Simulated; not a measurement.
System: Zr$_{2}$AlC.

Space group P6_3/mmc. The cell comes from a database of computed structures, not from a measurement.

```cif
data_structure
_symmetry_space_group_name_H-M 'P 1'
_symmetry_Int_Tables_number 1
_cell_length_a 3.3194
_cell_length_b 3.3194
_cell_length_c 14.5820
_cell_angle_alpha 90.000
_cell_angle_beta 90.000
_cell_angle_gamma 120.000
_cell_volume 139.14
loop_
_atom_site_label
_atom_site_type_symbol
_atom_site_fract_x
_atom_site_fract_y
_atom_site_fract_z
_atom_site_occupancy
Zr1 Zr 0.33333 0.66667 0.08676 1
Zr2 Zr 0.66667 0.33333 0.58676 1
Zr3 Zr 0.66667 0.33333 0.91324 1
Zr4 Zr 0.33333 0.66667 0.41324 1
Al1 Al 0.33333 0.66667 0.75000 1
Al2 Al 0.66667 0.33333 0.25000 1
C1 C 0.00000 0.00000 0.00000 1
C2 C 0.00000 0.00000 0.50000 1
```

The calculation used DFT PBE, scalar-relativistic, plane waves, PAW.

Q: What will a map of ρ − Σ ρ(atoms) show?

A: C–Zr (2.30 Å): Δρ is +0.05 e/Å³ at the midpoint (close to a masked core, so read it with care). Al–Zr (3.06 Å): Δρ is +0.017 e/Å³ at the midpoint. Zr–Zr (3.17 Å): Δρ is −0.015 e/Å³ at the midpoint. Over the whole cell, outside the masked cores, the largest gain, 0.1 e/Å³, lies 0.7 Å from a carbon nucleus, and the largest loss lies at the edge of the masked core of Zr. In all about 0.21 e an atom is rearranged against the free atoms. Bader charges: Zr +1.45, Al −0.82 and C −2.09 e.

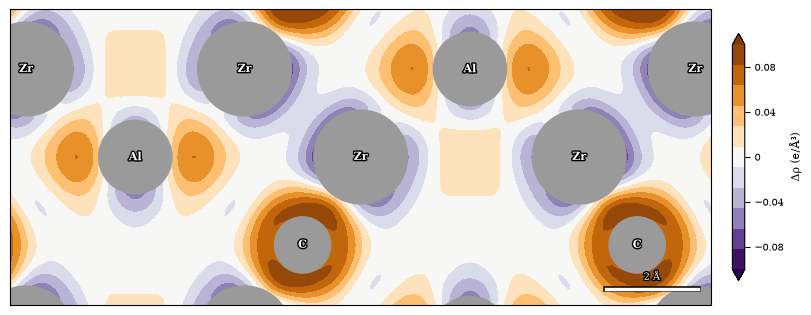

Computed deformation density: a map on the (110) plane of the conventional cell, with grey discs over the atomic cores.

Cores are masked to 1.0 Å (Zr), 0.8 Å (Al) and 0.6 Å (C).

Core electrons are frozen (PAW), so the fields are smoothed inside the atomic spheres.

Time and hardware: the run behind this (8 atoms in its input) took 57 s (wall time) on 2 threads of Arm Neoverse N1, with a peak memory of 0.55 GiB. Command: `dft run input.yaml --threads 2 --pin off --max-ram 4096MiB --backend cpu --events-out ev --progress --plain --runs-dir out`. The host was shared, and the program was a development build.
